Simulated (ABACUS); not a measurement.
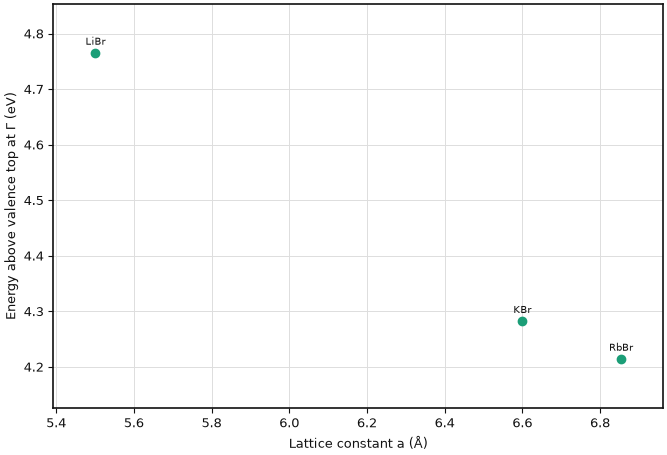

Lowest conduction level at Γ, counted from the valence-band top at Γ, for three rocksalt crystals against the lattice constant, each in its database cell. All by ABACUS with PBEsol, without spin-orbit coupling, no moments; potentials: PseudoDojo NC SR 0.4.1 PBEsol standard (LiBr and KBr); SPMS ONCV 1.0 PBE (RbBr).

**How does the value at Γ change from Li to Rb?**

LiBr 4.77, KBr 4.28 and RbBr 4.21 eV: it falls by 0.55 eV overall, and KBr and RbBr lie too close to rank.

```csv
compound,a (Å),k mesh,Γ (eV)
LiBr,5.501,8×8×8,4.77
KBr,6.600,7×7×7,4.28
RbBr,6.854,6×6×6,4.21
```

Spin-orbit coupling is left out, which matters for Br. LDA, GGA and most meta-GGA functionals understate gaps. RbBr: the potentials were made for another functional. The cells aren't all at rest for this functional, so they lie at different pressures.

Timing: 3 timed runs behind this (inputs of 2 atoms) needed 4 to 9.7 s of wall time each, on 4 MPI ranks of various AMD EPYC and Intel Xeon processors. The hosts were shared with other jobs.
